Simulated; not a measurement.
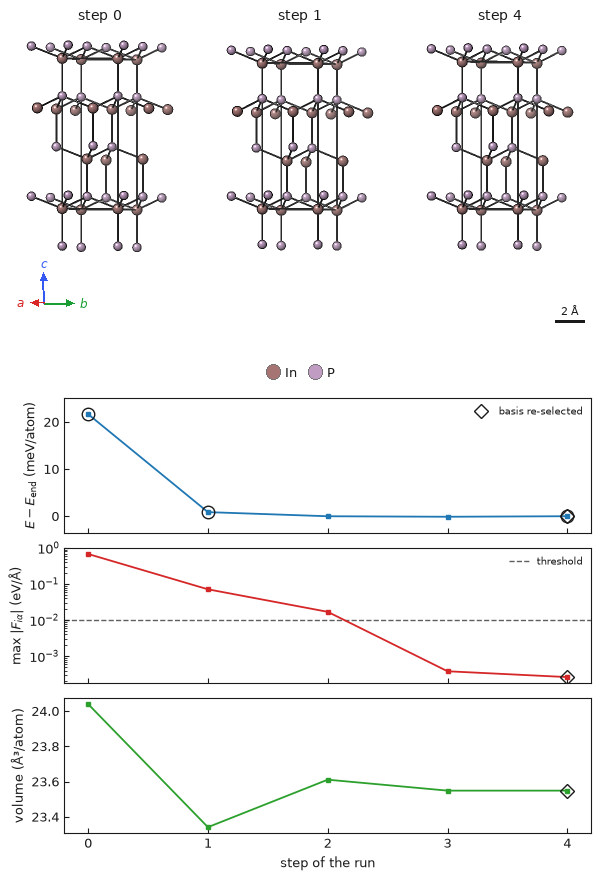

Frames of a relaxation of solid InP (set up in R3m), marked on the history of the run. Style: ball-and-stick. Shown: the conventional cell (3 times the calculation's cell), from a free direction. Lengths and directions refer to the drawn axes.

Case: film's bulk on the substrate's plane, third vector and atoms relaxed.

The calculation used an electronic-structure code, DFT LDA, scalar-relativistic, plane waves, PAW. (plane-wave cutoff 420 eV; k-point mesh 9 × 9 × 10; occupations gaussian; smearing width 0.1 eV; no spin polarisation; cell relaxed at fixed a, b, gamma; force threshold 0.01 eV/Å; at most 50 steps)

### What happens along the run?

The largest moves relative to the cell, 0.037 Å, are those of In and P atoms. By element the largest moves are In 0.037 Å, P 0.037 Å. The drawn cell changes as follows: a = b unchanged at 3.975 Å, c 10.541 → 10.326 Å (−2.0 %); the volume changes by −2.0 %. Among the contacts that change: In–P 2.635 → 2.508 Å, In–P 2.457 → 2.478 Å. The space group stays R3m (No. 160). Over 3 accepted moves (4 points after the start) the energy falls by 21.7 meV per atom. Largest force component: 0.68 eV/Å at the start, 0.00026 eV/Å at the end. Pressure: 2.91 GPa at the start and 3.78 GPa at the end. The SCF was repeated once at an unchanged geometry on a basis and grid sized afresh for the cell, which shifted the energy by 0.1 meV per atom at most. Energy changes below include the shifts from bases selected anew. From step 0 to 1: In and P atoms move most (0.04 Å), volume −2.9 %, energy −20.8 meV per atom. From step 1 to 4: volume +0.9 %, energy −0.9 meV per atom.

| step | E − E(0), meV/atom | largest force component, eV/Å | pressure, GPa | volume, Å³/atom | note |
| --- | --- | --- | --- | --- | --- |
| 0 | 0.00 | 0.6790 | 2.91 | 24.040 |  |
| 1 | -20.80 | 0.0714 | 4.57 | 23.341 |  |
| 2 | -21.68 | 0.0170 | 3.56 | 23.611 |  |
| 3 | -21.79 | 0.0004 | 3.79 | 23.549 |  |
| 4 | -21.67 | 0.0003 | 3.78 | 23.549 | same geometry, new basis |

The LDA cell relaxation behind this (2 atoms in its input) took 22 s on 4 threads of Intel Xeon Platinum 8488C (Sapphire Rapids), with a peak memory of 0.59 GiB. The command was `dft run input.yaml --threads 4 --pin off --max-ram 8192MiB --backend cpu --events-out ev --progress --plain --runs-dir out`. The host was shared, so the time is rough. The program was a development build.
